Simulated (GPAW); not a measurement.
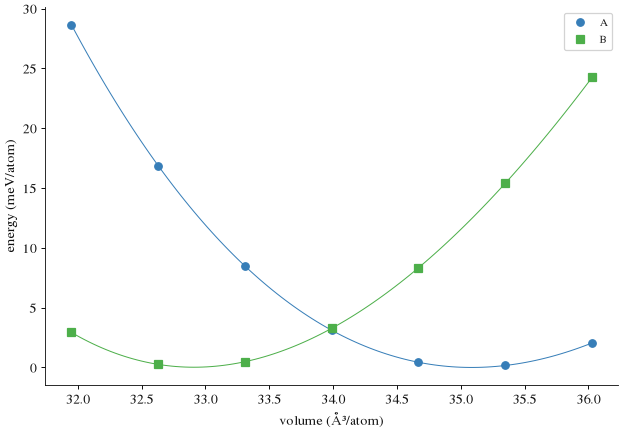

The figure compares two calculations of the energy against volume, each curve from its own zero. The first is for Br, space group Cmce (No. 64).

The cell holds 4 atoms.

Computed with GPAW 26.7.0: PAW DFT in plane waves, on a grid or in atomic orbitals, no spin polarisation; energies at scaled volumes of the given cell, shape and fractions fixed, counted from the fit's minimum, third-order Birch-Murnaghan fit. Level: r2SCAN.

| setting | value |
| --- | --- |
| k mesh | 6×6×3 |
| occupations | Fermi–Dirac |
| smearing width | 0.05 eV |
| potentials | GPAW PAW data sets (gpaw data 1.2.1) |
| wave cutoff | 600 eV |
| program settings | basis pw |

In the second, the level changes from r2SCAN to LDA.

**Which of A and B is the second calculation, and what did the change do?**

B. The equilibrium volume falls from 35.09 to 32.91 Å³/atom (−6.2 %) and the bulk modulus rises from 27.3 to 31.4 GPa (+15 %).

For r2SCAN, limits of the calculation: the atomic fractions, and in a volume scan the shape, are frozen while scaling, which makes layered, chain and framework solids too stiff.

For LDA, limits of the calculation: the atomic fractions, and in a volume scan the shape, are frozen while scaling, which makes layered, chain and framework solids too stiff.

V0 and the bulk modulus come from third-order Birch–Murnaghan fits.

Wall time of the runs with 4 atoms in the input: LDA equation of state, 6.7 min on one thread; r2SCAN equation of state, 8.8 min on 4 MPI ranks. They ran on Intel Xeon Platinum 8259CL (Skylake/Cascade Lake). The times give a sense of scale, and aren't a controlled comparison. The hosts were shared, so the times are rough.
